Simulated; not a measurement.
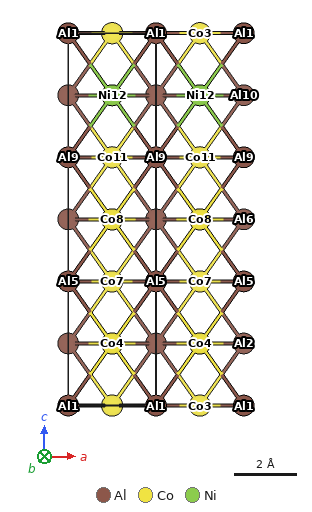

Starting structure of crystalline Al$_{6}$Co$_{5}$Ni (set up in Pmmm). The picture is a ball-and-stick view of the cell of the calculation, repeated 2 × 1 × 1 with one cell outlined, seen along the b axis.

Case: superlattice of 5 and 1 planes along [1 1 0].

Theory: DFT PBE, scalar-relativistic, plane waves, PAW.

Input file:
```yaml
crystal:
  lattice:
    - [2.8587452032, 0.0, 0.0]
    - [0.0, 4.0428762377, 0.0]
    - [0.0, 0.0, 12.128628713]
  atoms:
    - { symbol: Al, position: [0.0, 0.0, 0.0] }
    - { symbol: Al, position: [0.0, 0.5, 0.1666666667] }
    - { symbol: Co, position: [0.5, 0.5, 0.0] }
    - { symbol: Co, position: [0.5, 0.0, 0.1666666667] }
    - { symbol: Al, position: [0.0, 1.0, 0.3333333333] }
    - { symbol: Al, position: [0.0, 0.5, 0.5] }
    - { symbol: Co, position: [0.5, 0.5, 0.3333333333] }
    - { symbol: Co, position: [0.5, 0.0, 0.5] }
    - { symbol: Al, position: [0.0, 1.0, 0.6666666667] }
    - { symbol: Al, position: [0.0, 0.5, 0.8333333333] }
    - { symbol: Co, position: [0.5, 0.5, 0.6666666667] }
    - { symbol: Ni, position: [0.5, 0.0, 0.8333333333] }
basis:
  ecutwfc: 420
kpoints:
  mp_grid: { grid: [12, 10, 4] }
hamiltonian:
  xc: pbe
scf:
  occupations: { method: gaussian, width: 0.1 }
output:
  forces: true
  stress: true
  eigenvalues: true
  populations: true
relax:
  adjacent_minimum: "off"
  f_tol: 0.01
  max_steps: 45
  cell: { stress_tol: 0.05 }
```

Command:
```bash
dft run input.yaml --threads 2 --pin off --max-ram 5120MiB --backend cpu --events-out ev --progress --plain --runs-dir out
```

Predict the outcome.

The largest moves relative to the cell, 0.028 Å, are those of Al1 and Al9. Al1 goes along +c. Largest moves by element: Al 0.028 Å, Co 0.016 Å. Ni stays in place. The volume changes by +0.1 %, with a 2.859 → 2.848 Å (−0.4 %), b 4.043 → 4.052 Å (+0.2 %), c 12.129 → 12.162 Å (+0.3 %). Among the contacts that change: Al1–Ni12 2.476 → 2.500 Å, Al5–Co8 2.476 → 2.464 Å, Al1–Co4 2.476 → 2.467 Å, Al10–Co11 2.476 → 2.480 Å. The space group stays Pmmm (No. 47). Over 2 accepted moves (3 points after the start) the energy falls by 0.7 meV per atom. The largest force component goes from 0.23 to 0.0051 eV/Å. Pressure: 0.19 GPa at the start and 0.02 GPa at the end. At 1 point the geometry stayed and the basis and grid were re-selected for the new cell (energy shift of less than 0.05 meV per atom at most each time).

The PBE cell relaxation behind this (12 atoms in its input) took 3.2 min of wall time on 2 threads of Arm Neoverse V2, with a peak memory of 1.1 GiB. The host was shared with other jobs. The program was a development build.
